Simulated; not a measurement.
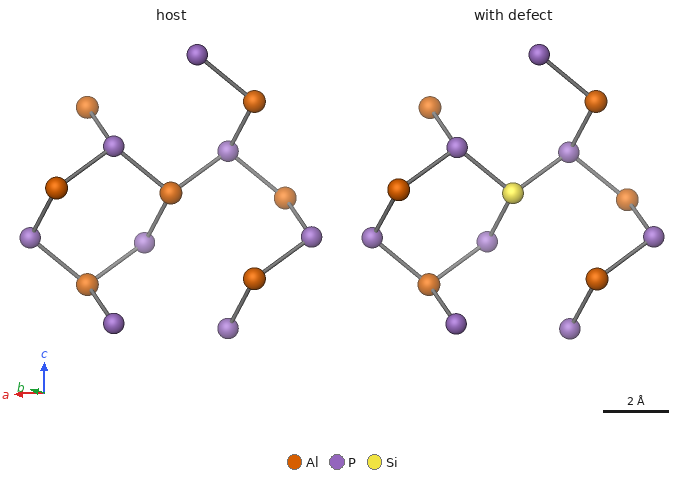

Left: perfect AlP. Right: the same region with one point defect, after relaxing the atoms in a supercell of 16 sites. Style: ball-and-stick. Shown: the atoms within 4.6 Å of one point, in a slice 3.4 Å thick across the line of sight, from a free direction.

Theory: DFT PBE, scalar-relativistic, plane waves, PAW. (plane-wave cutoff 420 eV; k-point mesh 2 × 2 × 2; occupations gaussian; smearing width 0.01 eV; no spin polarisation) The cell is small and the k-mesh coarse, so the numbers are rough. A uniform background neutralises the charged cell. The axes drawn are those of the host's conventional cell.

Which defect is it?

Answer. An aluminium atom is replaced by silicon.

The charge state of the cell is +1.

What does the relaxation do around it?

Answer. In the host the Al atom has 4 P at 2.38 Å; the Si atom ends with 4 P at 2.33 Å. Of the host's atoms, a phosphorus atom moves furthest from its site, by 0.06 Å.

Wall-clock times with 16 atoms in the input, where recorded: PBE single point, 0.93 s; PBE relaxation, 3.5 s. They ran on 4 threads of Arm Neoverse V1. This isn't a like-for-like benchmark. The machines were shared, so the times are rough. The program was a development build.
